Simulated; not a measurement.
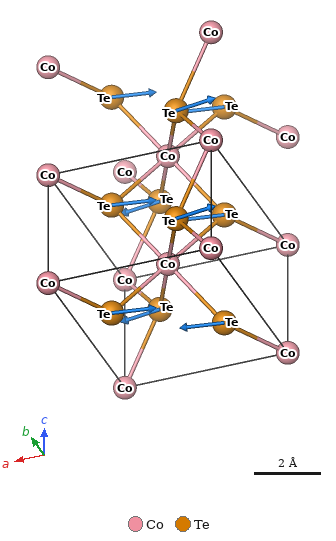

This is a relaxation of solid CoTe2 (built on the CoTe2-type type) (coarse preliminary run). The starting structure is drawn; blue arrows show the displacements (the part carried along by the change of the cell is left out), 30 times their true length.

Style: ball-and-stick. Shown: the cell of the calculation, repeated 1 × 1 × 2 with one cell outlined, from a free direction.

Method: DFT PBE, scalar-relativistic, plane waves, PAW.

Input file:
```yaml
crystal:
  lattice:
    - [5.3186114251, 0.0, 0.0]
    - [0.0, 6.3189237417, 0.0]
    - [0.0, 0.0, 3.8948971047]
  atoms:
    - { symbol: Co, position: [0.0, 0.0, 0.0], spin: 5.0 }
    - { symbol: Co, position: [0.5, 0.5, 0.5], spin: 5.0 }
    - { symbol: Te, position: [0.22, 0.36, 0.0] }
    - { symbol: Te, position: [0.28, 0.86, 0.5] }
    - { symbol: Te, position: [0.78, 0.64, 0.0] }
    - { symbol: Te, position: [0.72, 0.14, 0.5] }
basis:
  ecutwfc: 420
  ecutrho_ratio: 4
kpoints:
  mp_grid: { grid: [4, 4, 6] }
hamiltonian:
  xc: pbe
scf:
  occupations: { method: gaussian, width: 0.05 }
output:
  forces: true
  stress: true
  eigenvalues: true
  populations: true
magnetization:
  spin_polarized: true
relax:
  f_tol: 0.03
  max_steps: 60
  cell: { stress_tol: 0.3 }
```

Run as
```bash
dft run input.yaml --threads 4 --pin off --max-ram 7168MiB --backend cpu --events-out ev --progress --plain --runs-dir out
```

Question: Atoms of which element are displaced furthest, and by how much?

Answer: Tellurium: up to 0.047 Å, against 0.000 Å for cobalt.

Question: What happened in the run?

Answer: The energy falls by 6.4 meV per atom in 2 accepted moves (4 points after the start). Largest force component: 0.37 eV/Å at the start, 0.019 eV/Å at the end. The pressure goes from 0.74 to 0.06 GPa. The line search rejected the trial step at point 1 of the run. At 1 point the geometry stayed and the basis and grid were re-selected for the new cell (energy shift of 0.1 meV per atom at most each time). The largest moves relative to the cell, 0.047 Å, are those of Te3, Te4, Te5 and Te6. Te5 goes roughly along −a. Co stays in place. Cell: a 5.319 → 5.336 Å (+0.3 %), b 6.319 → 6.294 Å (−0.4 %), c 3.895 → 3.932 Å (+0.9 %). Volume +0.9 %. Among the contacts that change: Te3–Te5 2.934 → 3.001 Å, Co1–Te3 2.558 → 2.580 Å, Co1–Te4 2.606 → 2.593 Å. Bond angles that change, for instance: Co1–Te3–Te5 99.9° → 97.4°. The space group stays Pnnm (No. 58). The program noted that the starting moments weren't kept. The run took 68 s on 4 threads of Arm Neoverse V2, with other jobs on the host, peak memory 0.82 GiB.
